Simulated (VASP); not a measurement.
## Energy of CrPbO$_{3}$ along an even scaling of the cell

System: CrPbO$_{3}$ (Pm-3m, 5 atoms in the cell).
Method: Kohn-Sham DFT of a periodic cell, PBE, VASP PAW PBE potentials, recommended, spin-polarised (VASP 6.6.1).

The 7 runs differ only in the geometry, by an even scaling of the cell at fixed fractional positions. The structure derives from a Materials Project entry.

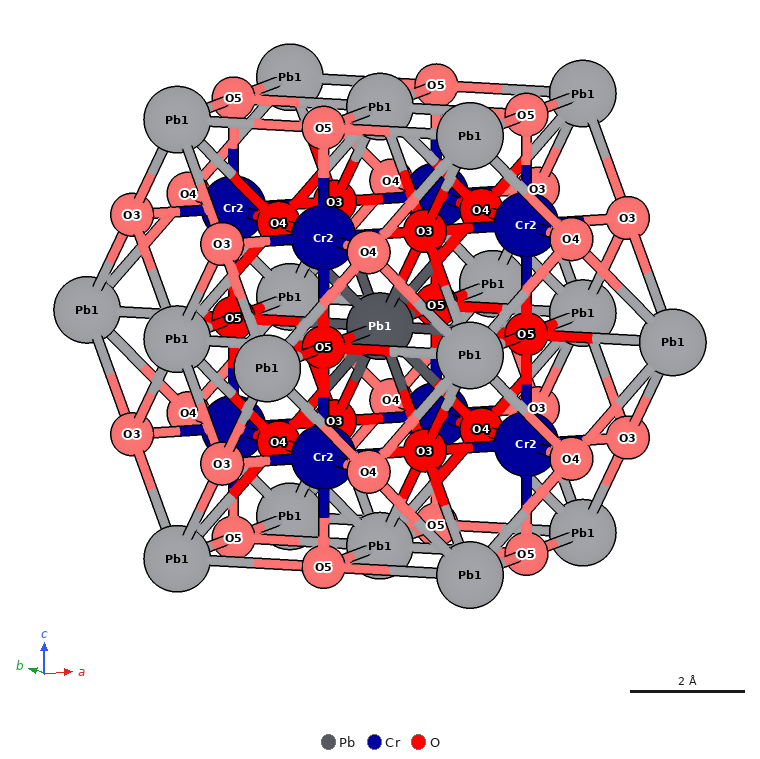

Figure 1. The structure of run 4 (ball-and-stick view of the cell of the calculation, seen slightly off an axis; neighbours outside the cell are drawn fainter; atoms are numbered from 1 in the order of the input).

## INCAR of run 4
```
SYSTEM = CrPbO3
PREC     = Accurate       ! precision mode
ENCUT    = 520            ! plane-wave cutoff, eV
EDIFF    = 1E-7           ! SCF threshold, eV
ISMEAR   = -1             ! smearing method
SIGMA    = 0.05           ! smearing width, eV
LREAL    = .FALSE.        ! projectors in reciprocal space
LASPH    = .TRUE.         ! aspherical terms in the spheres
NELM     = 120            ! most SCF steps
ALGO     = Normal         ! electronic algorithm
ISIF     = 2              ! what is computed and relaxed
LWAVE    = .FALSE.        ! write WAVECAR
LCHARG   = .FALSE.        ! write CHGCAR
ISPIN    = 2              ! spin polarisation
MAGMOM   = 0 3 0 0 0      ! initial moments
LORBIT   = 11             ! projections on sites
LMAXMIX  = 4              ! l up to which the mixer works
GGA      = PE             ! functional
NBANDS   = 34             ! bands
```

## KPOINTS of run 4
```
regular mesh
0
G
  7 7 7
  0 0 0
```

## POSCAR of run 4
```
CrPbO3
1.0
    3.9170570000      0.0000000000      0.0000000000
    0.0000000000      3.9170570000      0.0000000000
    0.0000000000      0.0000000000      3.9170570000
Pb Cr O
1 1 3
Direct
    0.5000000000      0.5000000000      0.5000000000
    0.0000000000      0.0000000000      0.0000000000
    0.5000000000      0.0000000000      0.0000000000
    0.0000000000      0.5000000000      0.0000000000
    0.0000000000      0.0000000000      0.5000000000
```

Command:
```bash
cat potpaw_PBE.64/Pb_d/POTCAR potpaw_PBE.64/Cr_pv/POTCAR potpaw_PBE.64/O/POTCAR > POTCAR
mpirun -np 1 vasp_std > vasp.out
```

Run 5 has the same physical settings and fractional positions; its lattice vectors (Å) are:
```
   3.942999    0.000000    0.000000
   0.000000    3.942999    0.000000
   0.000000    0.000000    3.942999
```

## Results, with one run withheld

```tsv
run	volume per atom (Å³)	free energy per atom, from the lowest run given (meV)	pressure (GPa)
1	11.299	8.23	6.53
2	11.539	1.17	2.42
3	11.780	0.00	−1.26
4	12.020	4.06	−4.54
5	12.261	?	?
6	12.501	25.59	−10.05
7	12.741	42.10	−12.35
```

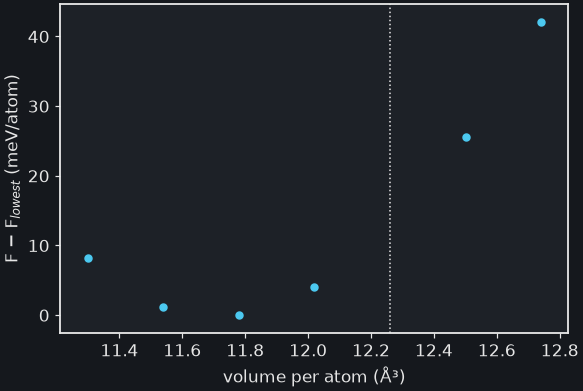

Figure 2. Free energy per atom of the runs given; the dotted line marks run 5.

Fit the runs given and predict run 5.

A cubic polynomial in V^(−2/3) (the Birch–Murnaghan form), fitted to the 6 runs given, misses them by at most 0.01 meV per atom. With x = V^(−2/3) − 0.19119 Å⁻², it reads F = 2.6233 − 2080.4 x + 3.7778e+05 x² + 6.9926e+05 x³ (meV per atom). At run 5 it gives 12.78 meV per atom, and the run itself gives 12.75. The slope of the fit gives a pressure −dF/dV of −7.24 GPa there, and the run prints −7.45 GPa. The two needn't agree exactly: the fit is approximate, and the printed stress carries an error of its own. The fit has its minimum at 11.710 Å³ per atom, where V d²F/dV² gives 175 GPa: the bulk modulus at this level, since symmetry fixes the shape and the positions.

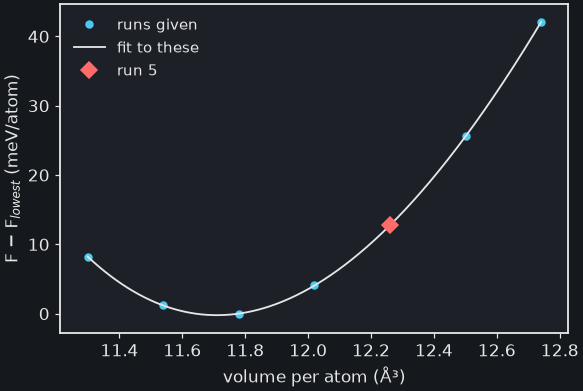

Figure 3. The fit and the withheld run.

## OSZICAR and lines of OUTCAR (run 5)
```
N       E                     dE             d eps       ncg     rms          rms(c)
DAV:   1     0.534789896056E+03    0.53479E+03   -0.22146E+04  2720   0.154E+03
DAV:   2     0.955221994753E+01   -0.52524E+03   -0.48022E+03  2938   0.439E+02
DAV:   3    -0.441508541102E+02   -0.53703E+02   -0.52106E+02  3094   0.156E+02
DAV:   4    -0.459431334630E+02   -0.17923E+01   -0.17805E+01  3348   0.293E+01
DAV:   5    -0.459981911387E+02   -0.55058E-01   -0.55009E-01  3460   0.547E+00    0.283E+01
DAV:   6    -0.454670396775E+02    0.53115E+00   -0.91340E+01  3302   0.607E+01    0.482E+01
DAV:   7    -0.373753036060E+02    0.80917E+01   -0.12523E+02  2976   0.783E+01    0.126E+01
DAV:   8    -0.360159267710E+02    0.13594E+01   -0.41113E+00  3054   0.132E+01    0.628E+00
DAV:   9    -0.354926120614E+02    0.52331E+00   -0.13452E+00  3272   0.786E+00    0.278E+00
DAV:  10    -0.354945352721E+02   -0.19232E-02   -0.13241E-01  3258   0.233E+00    0.139E+00
DAV:  11    -0.354911045523E+02    0.34307E-02   -0.13085E-01  3296   0.266E+00    0.610E-01
DAV:  12    -0.354889234389E+02    0.21811E-02   -0.64347E-03  3606   0.788E-01    0.557E-01
DAV:  13    -0.354874076451E+02    0.15158E-02   -0.85789E-03  3650   0.736E-01    0.167E-01
DAV:  14    -0.354874900390E+02   -0.82394E-04   -0.39894E-04  3400   0.135E-01    0.107E-01
DAV:  15    -0.354874851135E+02    0.49255E-05   -0.35357E-04  3594   0.137E-01    0.173E-02
DAV:  16    -0.354874876561E+02   -0.25426E-05   -0.27006E-05  3550   0.328E-02    0.154E-02
DAV:  17    -0.354874905133E+02   -0.28572E-05   -0.48519E-06  3208   0.136E-02    0.988E-03
DAV:  18    -0.354874897970E+02    0.71633E-06   -0.22985E-06  3132   0.129E-02    0.404E-03
DAV:  19    -0.354874897450E+02    0.52016E-07   -0.11927E-06  2914   0.752E-03    0.104E-03
DAV:  20    -0.354874896980E+02    0.47023E-07   -0.93301E-08  1766   0.241E-03
   1 F= -.35487490E+02 E0= -.35472520E+02  d E =-.299402E-01  mag=     2.0000
[... from OUTCAR:]
  free energy    TOTEN  =       -35.48748970 eV
  energy without entropy =      -35.45754951  energy(sigma->0) =      -35.47251960
 E-fermi :   6.4830     XC(G=0): -11.5804     alpha+bet :-13.4398
  free  energy   TOTEN  =       -35.4874896980 eV
  energy  without entropy=      -35.4575495113  energy(sigma->0) =      -35.47251960
```

Notes: Spin–orbit coupling is left out, which matters for Pb.

Wall time of the runs with 5 atoms in the input: PBE equation of state (6 runs), 81 s to 1.7 min each; PBE single point, 1.7 min. They ran on one MPI rank of Intel Xeon Platinum 8375C (Ice Lake). The times give a sense of scale, and aren't a controlled comparison. The hosts were shared, so the times are rough.
